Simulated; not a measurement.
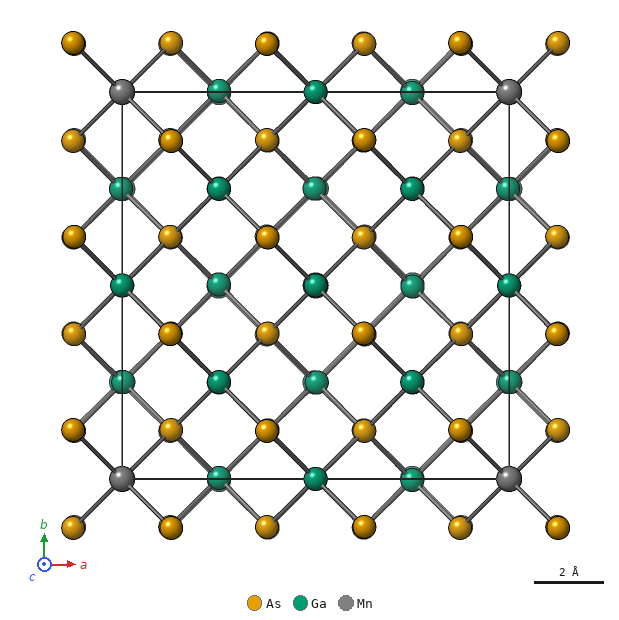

View along the c axis, drawn as a ball-and-stick model. The drawn cell (a repeat of the simulation cell) is outlined; an atom on or near a face, edge or corner is repeated at each equivalent position. Some neighbours outside the box are added.

Lattice: a = 11.33 Å, b = 11.33 Å, c = 11.33 Å, α = 90.00°, β = 90.00°, γ = 90.00°.

The composition is MnGa₁₅As₁₆.

### Describe the environment of the Mn atoms.

Four As in a tetrahedral arrangement at about 2.5 Å.

### To which atoms is each Ga bonded?

Each Ga has four As in a tetrahedral arrangement at about 2.4 Å.

### In how many dimensions do the bonds extend?

The bonds build a three-dimensional framework.

The initial geometry was a structure listed in the Materials Project, repeated into a supercell with a point defect put in. The atoms were relaxed in a fixed cell with the program, DFT r2SCAN, scalar-relativistic, plane waves, PAW.

The r2SCAN relaxation behind this (32 atoms in its input) took 6.8 min of wall time on 8 threads of Arm Neoverse V1, with a peak memory of 9.3 GiB. The host was shared, and the program was a development build.
